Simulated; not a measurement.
K₃LuSi₂O₇: band-structure calculation (part 3 of 3)

The same run, continued: K₃LuSi₂O₇ (26 atoms in the cell); DFT PBEsol, spin-orbit coupling, plane waves, PAW; cutoff 420 eV, 6×6×2 k-mesh, Gaussian smearing of 0.02 eV. The structure derives from an entry of the Crystallography Open Database.

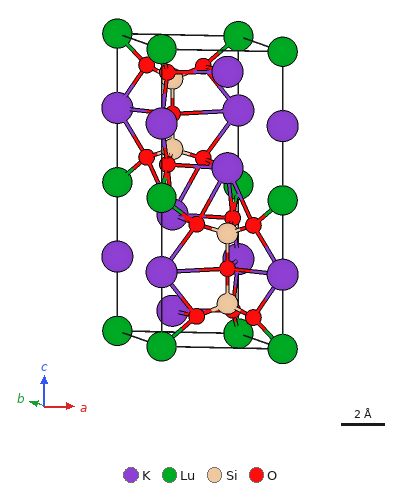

Figure 1. The structure as given in the input (ball-and-stick view of the cell of the calculation, seen slightly off an axis). An atom can appear more than once, as a periodic image.

Results in brief:

| quantity | value |
| --- | --- |
| outcome | converged |
| space group (tolerance 0.01 Å) | P6₃/mmc (194) |
| electrons treated | 204 |
| free energy | −48726.3576 eV |
| Fermi energy | 7.429 eV |
| gap on the k-point mesh | 3.72 eV |
| gap on the band path | 3.72 eV |
| net moment of the cell | 0.00 μB |
| integrated absolute moment | 0.00 μB |
| pressure | −0.05 GPa |
| largest force (length of the vector) | 0.013 eV/Å |
| hardware | 8 threads of Arm Neoverse V1, 112 GiB of memory available, shared host |
| wall time | 19 min (CPU time 2.5 h) |
| peak memory | 16 GiB |
